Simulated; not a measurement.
Run report: Al3Ru4, geometry relaxation (part 1 of 3)

- system: Al3Ru4 (slab, 28 atoms in the cell)
- method: DFT PBE+D3(BJ), scalar-relativistic, plane waves, PAW, no spin polarisation

The structure derives from an entry of the Crystallography Open Database. The input holds or restrains some coordinates. It belongs to a series of runs on one base structure; here: clean slab, lower half held. Figures and captions count atoms from 1; the log counts them from 0 in places.

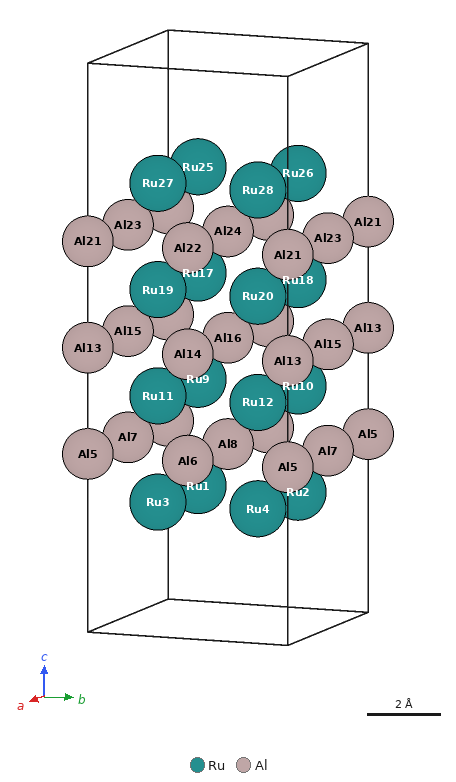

The starting structure (spheres-only view of the cell of the calculation, with the vacuum cut short, seen slightly off an axis; atoms are numbered from 1 in the order of the input). An atom can appear more than once, as a periodic image.

## The input
```yaml
crystal:
  lattice:
    - [5.9471749286, 0.0, 0.0]
    - [0.0, 5.9471749286, 0.0]
    - [0.0, 0.0, 25.9207623929]
  atoms:
    - { symbol: Ru, position: [0.25, 0.25, 0.3279224535] }
    - { symbol: Ru, position: [0.25, 0.75, 0.3279224535] }
    - { symbol: Ru, position: [0.75, 0.25, 0.3279224535] }
    - { symbol: Ru, position: [0.75, 0.75, 0.3279224535] }
    - { symbol: Al, position: [0.0, 0.0, 0.3852816357] }
    - { symbol: Al, position: [0.0, 0.5, 0.3852816357] }
    - { symbol: Al, position: [0.5, 0.0, 0.3852816357] }
    - { symbol: Al, position: [0.5, 0.5, 0.3852816357] }
    - { symbol: Ru, position: [0.25, 0.25, 0.4426408178] }
    - { symbol: Ru, position: [0.25, 0.75, 0.4426408178] }
    - { symbol: Ru, position: [0.75, 0.25, 0.4426408178] }
    - { symbol: Ru, position: [0.75, 0.75, 0.4426408178] }
    - { symbol: Al, position: [0.0, 0.0, 0.5] }
    - { symbol: Al, position: [0.0, 0.5, 0.5] }
    - { symbol: Al, position: [0.5, 0.0, 0.5] }
    - { symbol: Al, position: [0.5, 0.5, 0.5] }
    - { symbol: Ru, position: [0.25, 0.25, 0.5573591822] }
    - { symbol: Ru, position: [0.25, 0.75, 0.5573591822] }
    - { symbol: Ru, position: [0.75, 0.25, 0.5573591822] }
    - { symbol: Ru, position: [0.75, 0.75, 0.5573591822] }
    - { symbol: Al, position: [0.0, 0.0, 0.6147183643] }
    - { symbol: Al, position: [0.0, 0.5, 0.6147183643] }
    - { symbol: Al, position: [0.5, 0.0, 0.6147183643] }
    - { symbol: Al, position: [0.5, 0.5, 0.6147183643] }
    - { symbol: Ru, position: [0.25, 0.25, 0.6720775465] }
    - { symbol: Ru, position: [0.25, 0.75, 0.6720775465] }
    - { symbol: Ru, position: [0.75, 0.25, 0.6720775465] }
    - { symbol: Ru, position: [0.75, 0.75, 0.6720775465] }
basis:
  ecutwfc: 420
kpoints:
  mp_grid: { grid: [5, 5, 1] }
hamiltonian:
  xc: pbe
  dispersion: d3bj
scf:
  occupations: { method: gaussian, width: 0.1 }
output:
  forces: true
  eigenvalues: true
  write_density: true
  write_potential: true
  elf: true
  volumetric_format: npy
relax:
  adjacent_minimum: "off"
  f_tol: 0.03
  max_steps: 70
  constraints: [{ sites: [0, 1, 2, 3, 4, 5, 6, 7, 8, 9, 10, 11] }]
efield:
  axis: 3
  dipole_correction: true
  ramp_width: 0.04
```

Run on 4 threads of AMD EPYC (Zen 3), 32 GiB of memory available, shared host.

Run as:
```bash
dft run input.yaml --threads 4 --pin off --max-ram 10240MiB --backend cpu --events-out ev --progress --plain --runs-dir out
```

## What the program printed
```
Engine: dft, x86_64-unknown-linux-gnu
Pseudopotentials: kind: paw
Pseudopotential: Ru, paw, valence charge 16, recommended cutoff 420 eV (normal), Ru.paw
Pseudopotential: Al, paw, valence charge 3, recommended cutoff 420 eV (normal), Al.paw
Functional definition: PBE
  parameter kappa = 0.804
  parameter beta = 0.06672455060314922
  exchange = pbe_x(kappa = kappa, mu = beta*pi^2/3)
  correlation = pbe_c(beta = beta)
Crystal: 28 atoms, lattice volume = 916.789 Å³
Basis set: ecut = 420 eV, 17855 PW (Γ), exchange–correlation on 80×80×360 points (8 copies of the dense FFT grid, shifted against one another)
Bands: 176, of which v1, the nominal top of the filled ones, is band 146 counted from 1 (145 counted from 0)
Symmetry: 32 space group operations
k-points: 6 of 25
Non-local potential: Ru, projectors of the file, l = 0: 3, l = 1: 2, l = 2: 2, l = 3: 1
Non-local potential: Al, projectors of the file, l = 0: 2, l = 1: 2, l = 2: 1
PAW form: soft (Blöchl's): semilocal exchange-correlation on the pseudo side does not see the compensation charge
PAW one-centre angular grid: Ru, 590 points (default); XC on 64 Gauss nodes
PAW one-centre angular grid: Al, 110 points (default); XC on 64 Gauss nodes
Initial density: superposition of atomic densities (neutral atoms: chi_scale 0, normalization atom), corrected by the library's trained network
Initial wavefunctions: pseudopotential atomic-orbital guess
Functional: x = pbe(κ = 0.804, μ = 0.2195149727645171), c = pbe(β = 0.06672455060314922)
SCF iter   1: F=—  HF=-100520.659169 eV  |F-HF|=—  |Δ(HF+E_count)|=         —  Δρ=8.50e-3  dr2=4.02e0  ethr=1.77e-3  p=0.000 e·Å  D=2.22e-13 V/Å  ΔV_dip=-0.00 eV  dr2_dipole=2.07e-6  V_vac-E_F(+/−)=4.30/4.30 eV  ⟨swp⟩=8.2  Hψ=4671  notcnv=0  defer=8
efield: sawtooth ramp at fractional position 0.9800 (placed from the atoms, in the widest stretch of the axis that holds none; the zero of the levels goes with the place), width 0.0400; the density the first Hamiltonian is built on has a dipole p = 0.000 e·Å; the dipole correction subtracts the counter field D = 2.22e-13 V/Å, which shifts the + side's vacuum level by -0.00 eV against the − side's; the planar-averaged density in the ramp window peaks in size at 5.5e-5 e/Å³
preconditioner: auto → LDOS  [metal: Δε(μ)=0.100 eV  Ē_g=4.709 eV  σ=0.100 eV  W_gap=0.48  n_scr=166 (ndim 8)  ℏωp=15.7 eV  f_vac=0.521  D(μ)=25.05/eV (n_scr^D=158)  β→1.0]
SCF iter   2: F=—  HF=-100520.610105 eV  |F-HF|=—  |Δ(HF+E_count)|=   4.91e-2  Δρ=3.97e-3  dr2=5.49e-1  ethr=1.38e-3  p=-0.000 e·Å  D=-1.05e-5 V/Å  ΔV_dip=0.00 eV  dr2_dipole=7.34e-6  V_vac-E_F(+/−)=4.45/4.45 eV  ⟨swp⟩=2.0  Hψ=1277  notcnv=1  defer=98
SCF iter   3: F=—  HF=-100520.592608 eV  |F-HF|=—  |Δ(HF+E_count)|=   1.75e-2  Δρ=7.88e-4  dr2=1.22e-2  ethr=1.88e-4  p=-0.000 e·Å  D=-1.82e-6 V/Å  ΔV_dip=0.00 eV  dr2_dipole=3.96e-9  V_vac-E_F(+/−)=4.36/4.36 eV  ⟨swp⟩=2.0  Hψ=1422  notcnv=0  defer=99
SCF iter   4: F=—  HF=-100520.591110 eV  |F-HF|=—  |Δ(HF+E_count)|=   1.50e-3  Δρ=2.51e-4  dr2=1.42e-3  ethr=4.19e-6  p=-0.000 e·Å  D=-1.31e-6 V/Å  ΔV_dip=0.00 eV  dr2_dipole=2.84e-8  V_vac-E_F(+/−)=4.38/4.38 eV  ⟨swp⟩=2.5  Hψ=1586  notcnv=0  defer=47
SCF iter   5: F=—  HF=-100520.591216 eV  |F-HF|=—  |Δ(HF+E_count)|=   1.05e-4  Δρ=9.74e-5  dr2=2.31e-4  ethr=4.87e-7  p=-0.000 e·Å  D=-5.89e-7 V/Å  ΔV_dip=0.00 eV  dr2_dipole=2.75e-9  V_vac-E_F(+/−)=4.38/4.38 eV  ⟨swp⟩=2.8  Hψ=1500  notcnv=0  defer=47
SCF iter   6: F=-100520.591211 eV  HF=-100520.591209 eV  |F-HF|=1.89e-6  |Δ(HF+E_count)|=   6.59e-6  Δρ=3.61e-5  dr2=1.48e-5  ethr=7.71e-9  p=-0.000 e·Å  D=-2.44e-7 V/Å  ΔV_dip=0.00 eV  dr2_dipole=6.60e-12  V_vac-E_F(+/−)=4.39/4.39 eV  ⟨swp⟩=24.8  Hψ=12214  notcnv=0
SCF 1 converged in 6 iterations: F = -100520.591211 eV  dr2 = 1.48e-5
  greatest PAW one-centre occupation: 0.999 electrons in one spin orbital (limit 2), on the Ru atom at site 27 (counted from 0), in its partial waves of l = 0
relax step   1: F+E_penalty+E_count = -100520.59121087 eV  Δ(F+E_penalty+E_count) = +0.000e0 eV  max|allowed force component| = 4.516e-1 eV/Å  Δτ_max = 0.0000 Å  (6 SCF iters, dr2 threshold 2.25e-5 eV, accepted)
Initial density: handed on by an earlier stage of this run
Initial wavefunctions: those handed on with the density
iter 1 solved again at ethr=2.90e-3 eV; its pass at ethr=3.10e-3 eV (dr2=8.46e0 eV) is discarded
SCF iter   1: F=—  HF=-100520.818028 eV  |F-HF|=—  |Δ(HF+E_count)|=         —  Δρ=1.08e-2  dr2=8.16e0  ethr=2.90e-3  p=-0.000 e·Å  D=-3.58e-8 V/Å  ΔV_dip=0.00 eV  dr2_dipole=3.38e0  V_vac-E_F(+/−)=4.37/4.37 eV  ⟨swp⟩=1.0  Hψ=3289  notcnv=0  defer=56
efield: sawtooth ramp at fractional position 0.9800 (handed on by an earlier solve), width 0.0400; the density the first Hamiltonian is built on has a dipole p = -0.000 e·Å; the dipole correction subtracts the counter field D = -3.58e-8 V/Å, which shifts the + side's vacuum level by +0.00 eV against the − side's; the planar-averaged density in the ramp window peaks in size at 1.3e-6 e/Å³
preconditioner: auto → LDOS  [metal: Δε(μ)=0.035 eV  Ē_g=4.816 eV  σ=0.100 eV  W_gap=0.19  n_scr=166 (ndim 8)  ℏωp=15.7 eV  f_vac=0.525  D(μ)=26.04/eV (n_scr^D=174)  β→1.0]
SCF iter   2: F=—  HF=-100520.706883 eV  |F-HF|=—  |Δ(HF+E_count)|=   1.11e-1  Δρ=5.32e-3  dr2=5.99e-1  ethr=2.79e-3  p=0.030 e·Å  D=5.94e-3 V/Å  ΔV_dip=-0.15 eV  dr2_dipole=4.77e-2  V_vac-E_F(+/−)=4.25/4.40 eV  ⟨swp⟩=2.2  Hψ=1162  notcnv=0  defer=56
SCF iter   3: F=—  HF=-100520.673452 eV  |F-HF|=—  |Δ(HF+E_count)|=   3.34e-2  Δρ=2.14e-3  dr2=1.41e-1  ethr=2.05e-4  p=0.008 e·Å  D=1.52e-3 V/Å  ΔV_dip=-0.04 eV  dr2_dipole=1.73e-4  V_vac-E_F(+/−)=4.36/4.40 eV  ⟨swp⟩=3.0  Hψ=1826  notcnv=0  defer=77
SCF iter   4: F=—  HF=-100520.654250 eV  |F-HF|=—  |Δ(HF+E_count)|=   1.92e-2  Δρ=3.85e-4  dr2=1.60e-3  ethr=4.85e-5  p=0.013 e·Å  D=2.52e-3 V/Å  ΔV_dip=-0.07 eV  dr2_dipole=2.52e-5  V_vac-E_F(+/−)=4.33/4.40 eV  ⟨swp⟩=2.3  Hψ=1681  notcnv=0  defer=87
SCF iter   5: F=—  HF=-100520.653626 eV  |F-HF|=—  |Δ(HF+E_count)|=   6.24e-4  Δρ=1.45e-4  dr2=3.31e-4  ethr=5.47e-7  p=0.011 e·Å  D=2.15e-3 V/Å  ΔV_dip=-0.06 eV  dr2_dipole=1.50e-6  V_vac-E_F(+/−)=4.34/4.40 eV  ⟨swp⟩=3.2  Hψ=2046  notcnv=0  defer=87
SCF iter   6: F=—  HF=-100520.653886 eV  |F-HF|=—  |Δ(HF+E_count)|=   2.61e-4  Δρ=4.12e-5  dr2=2.61e-5  ethr=1.13e-7  p=0.009 e·Å  D=1.84e-3 V/Å  ΔV_dip=-0.05 eV  dr2_dipole=7.35e-7  V_vac-E_F(+/−)=4.35/4.40 eV  ⟨swp⟩=2.2  Hψ=1341  notcnv=0  defer=87
SCF iter   7: F=-100520.653896 eV  HF=-100520.653893 eV  |F-HF|=2.58e-6  |Δ(HF+E_count)|=   6.59e-6  Δρ=1.58e-5  dr2=4.78e-6  ethr=4.36e-9  p=0.009 e·Å  D=1.72e-3 V/Å  ΔV_dip=-0.04 eV  dr2_dipole=3.70e-8  V_vac-E_F(+/−)=4.35/4.40 eV  ⟨swp⟩=24.8  Hψ=12382  notcnv=0
SCF 2 converged in 7 iterations: F = -100520.653896 eV  dr2 = 4.78e-6
relax step   2: F+E_penalty+E_count = -100520.65389566 eV  Δ(F+E_penalty+E_count) = -6.268e-2 eV  max|allowed force component| = 7.928e-2 eV/Å  Δτ_max = 0.1250 Å  (7 SCF iters, dr2 threshold 1.27e-5 eV, accepted)
SCF iter   1: F=—  HF=-100520.672967 eV  |F-HF|=—  |Δ(HF+E_count)|=         —  Δρ=3.02e-3  dr2=6.92e-1  ethr=1.79e-3  p=0.009 e·Å  D=1.72e-3 V/Å  ΔV_dip=-0.04 eV  dr2_dipole=2.59e-1  V_vac-E_F(+/−)=4.36/4.40 eV  ⟨swp⟩=2.0  Hψ=1346  notcnv=0  defer=91
efield: sawtooth ramp at fractional position 0.9800 (handed on by an earlier solve), width 0.0400; the density the first Hamiltonian is built on has a dipole p = 0.009 e·Å; the dipole correction subtracts the counter field D = 1.72e-3 V/Å, which shifts the + side's vacuum level by -0.04 eV against the − side's; the planar-averaged density in the ramp window peaks in size at 8.5e-7 e/Å³
preconditioner: auto → LDOS  [metal: Δε(μ)=0.029 eV  Ē_g=4.773 eV  σ=0.100 eV  W_gap=0.16  n_scr=166 (ndim 8)  ℏωp=15.7 eV  f_vac=0.524  D(μ)=26.78/eV (n_scr^D=174)  β→1.0]
SCF iter   2: F=—  HF=-100520.662222 eV  |F-HF|=—  |Δ(HF+E_count)|=   1.07e-2  Δρ=1.06e-3  dr2=1.57e-2  ethr=2.37e-4  p=0.004 e·Å  D=8.41e-4 V/Å  ΔV_dip=-0.02 eV  dr2_dipole=5.35e-4  V_vac-E_F(+/−)=4.37/4.40 eV  ⟨swp⟩=1.0  Hψ=1218  notcnv=0  defer=97
SCF iter   3: F=—  HF=-100520.662897 eV  |F-HF|=—  |Δ(HF+E_count)|=   6.75e-4  Δρ=6.37e-4  dr2=9.63e-3  ethr=5.39e-6  p=0.007 e·Å  D=1.42e-3 V/Å  ΔV_dip=-0.04 eV  dr2_dipole=2.18e-4  V_vac-E_F(+/−)=4.36/4.40 eV  ⟨swp⟩=3.0  Hψ=2121  notcnv=0  defer=97
SCF iter   4: F=—  HF=-100520.661364 eV  |F-HF|=—  |Δ(HF+E_count)|=   1.53e-3  Δρ=1.24e-4  dr2=1.53e-4  ethr=3.30e-6  p=0.006 e·Å  D=1.22e-3 V/Å  ΔV_dip=-0.03 eV  dr2_dipole=1.92e-5  V_vac-E_F(+/−)=4.36/4.40 eV  ⟨swp⟩=2.3  Hψ=1415  notcnv=0  defer=97
SCF iter   5: F=—  HF=-100520.661393 eV  |F-HF|=—  |Δ(HF+E_count)|=   2.85e-5  Δρ=3.05e-5  dr2=1.96e-5  ethr=5.24e-8  p=0.006 e·Å  D=1.26e-3 V/Å  ΔV_dip=-0.03 eV  dr2_dipole=8.52e-7  V_vac-E_F(+/−)=4.36/4.40 eV  ⟨swp⟩=2.5  Hψ=1560  notcnv=0  defer=97
SCF iter   6: F=—  HF=-100520.660322 eV  |F-HF|=—  |Δ(HF+E_count)|=   1.07e-3  Δρ=8.23e-6  dr2=7.41e-7  ethr=6.71e-9  p=0.007 e·Å  D=1.31e-3 V/Å  ΔV_dip=-0.03 eV  dr2_dipole=4.95e-8  V_vac-E_F(+/−)=4.36/4.40 eV  ⟨swp⟩=2.2  Hψ=1560  notcnv=0  defer=97
SCF iter   7: F=—  HF=-100520.660322 eV  |F-HF|=—  |Δ(HF+E_count)|=   1.72e-7  Δρ=3.41e-6  dr2=2.50e-7  ethr=3.42e-11  p=0.007 e·Å  D=1.33e-3 V/Å  ΔV_dip=-0.03 eV  dr2_dipole=1.01e-7  V_vac-E_F(+/−)=4.36/4.40 eV  ⟨swp⟩=22.0  Hψ=10090  notcnv=0
SCF iter   8: F=-100520.660323 eV  HF=-100520.660323 eV  |F-HF|=1.18e-7  |Δ(HF+E_count)|=   3.87e-7  Δρ=1.65e-6  dr2=4.13e-8  ethr=3.42e-11  p=0.007 e·Å  D=1.34e-3 V/Å  ΔV_dip=-0.03 eV  dr2_dipole=1.23e-9  V_vac-E_F(+/−)=4.36/4.40 eV  ⟨swp⟩=14.5  Hψ=8099  notcnv=0
SCF 3 converged in 8 iterations: F = -100520.660323 eV  dr2 = 4.13e-8
relax step   3: F+E_penalty+E_count = -100520.66032283 eV  Δ(F+E_penalty+E_count) = -6.427e-3 eV  max|allowed force component| = 4.221e-2 eV/Å  Δτ_max = 0.0278 Å  (8 SCF iters, accepted)
SCF iter   1: F=—  HF=-100520.662247 eV  |F-HF|=—  |Δ(HF+E_count)|=         —  Δρ=5.18e-4  dr2=1.71e-2  ethr=3.76e-5  p=0.007 e·Å  D=1.34e-3 V/Å  ΔV_dip=-0.03 eV  dr2_dipole=4.80e-3  V_vac-E_F(+/−)=4.36/4.40 eV  ⟨swp⟩=1.3  Hψ=1291  notcnv=0  defer=8
efield: sawtooth ramp at fractional position 0.9800 (handed on by an earlier solve), width 0.0400; the density the first Hamiltonian is built on has a dipole p = 0.007 e·Å; the dipole correction subtracts the counter field D = 1.34e-3 V/Å, which shifts the + side's vacuum level by -0.03 eV against the − side's; the planar-averaged density in the ramp window peaks in size at 6.7e-7 e/Å³
preconditioner: auto → LDOS  [metal: Δε(μ)=0.009 eV  Ē_g=4.776 eV  σ=0.100 eV  W_gap=0.05  n_scr=166 (ndim 8)  ℏωp=15.7 eV  f_vac=0.524  D(μ)=26.21/eV (n_scr^D=174)  β→1.0]
SCF iter   2: F=—  HF=-100520.661745 eV  |F-HF|=—  |Δ(HF+E_count)|=   5.03e-4  Δρ=1.58e-4  dr2=1.18e-3  ethr=5.84e-6  p=0.007 e·Å  D=1.34e-3 V/Å  ΔV_dip=-0.03 eV  dr2_dipole=1.78e-4  V_vac-E_F(+/−)=4.36/4.40 eV  ⟨swp⟩=1.0  Hψ=1218  notcnv=0  defer=17
SCF iter   3: F=—  HF=-100520.661829 eV  |F-HF|=—  |Δ(HF+E_count)|=   8.47e-5  Δρ=7.70e-5  dr2=2.23e-4  ethr=4.03e-7  p=0.007 e·Å  D=1.31e-3 V/Å  ΔV_dip=-0.03 eV  dr2_dipole=1.11e-5  V_vac-E_F(+/−)=4.36/4.40 eV  ⟨swp⟩=2.0  Hψ=1431  notcnv=0  defer=17
SCF iter   4: F=—  HF=-100520.661830 eV  |F-HF|=—  |Δ(HF+E_count)|=   8.19e-7  Δρ=1.44e-5  dr2=7.04e-6  ethr=7.62e-8  p=0.007 e·Å  D=1.32e-3 V/Å  ΔV_dip=-0.03 eV  dr2_dipole=1.75e-6  V_vac-E_F(+/−)=4.36/4.40 eV  ⟨swp⟩=2.8  Hψ=1503  notcnv=0  defer=17
SCF iter   5: F=—  HF=-100520.660715 eV  |F-HF|=—  |Δ(HF+E_count)|=   1.11e-3  Δρ=6.68e-6  dr2=7.21e-7  ethr=2.41e-9  p=0.007 e·Å  D=1.33e-3 V/Å  ΔV_dip=-0.03 eV  dr2_dipole=2.23e-9  V_vac-E_F(+/−)=4.36/4.40 eV  ⟨swp⟩=3.0  Hψ=1801  notcnv=0  defer=17
SCF iter   6: F=-100520.660719 eV  HF=-100520.660718 eV  |F-HF|=6.63e-7  |Δ(HF+E_count)|=   3.03e-6  Δρ=2.43e-6  dr2=6.19e-8  ethr=3.42e-11  p=0.007 e·Å  D=1.34e-3 V/Å  ΔV_dip=-0.03 eV  dr2_dipole=5.09e-10  V_vac-E_F(+/−)=4.36/4.40 eV  ⟨swp⟩=18.2  Hψ=9105  notcnv=0
SCF 4 converged in 6 iterations: F = -100520.660719 eV  dr2 = 6.19e-8
relax step   4: F+E_penalty+E_count = -100520.66071910 eV  Δ(F+E_penalty+E_count) = -3.963e-4 eV  max|allowed force component| = 3.794e-3 eV/Å  Δτ_max = 0.0044 Å  (6 SCF iters, accepted)
```

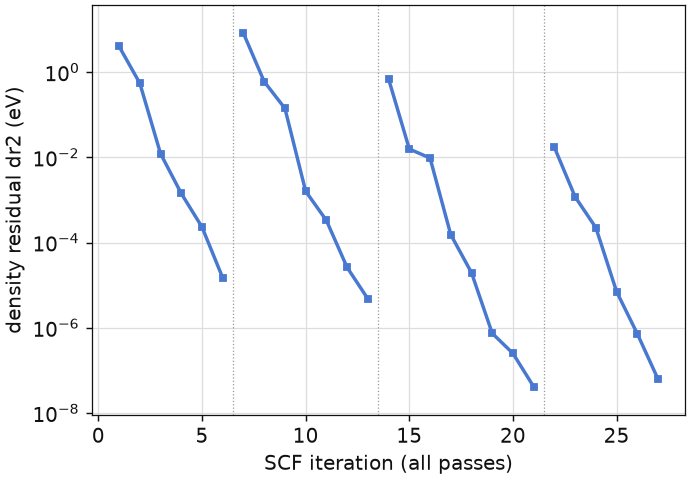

Convergence of the self-consistent field: density residual dr2 against the SCF iteration. The dotted lines part the SCF passes of the relaxation: geometry steps, rejected trials and re-solves on a re-selected basis. The passes take 6, 7, 8 and 6 iterations.
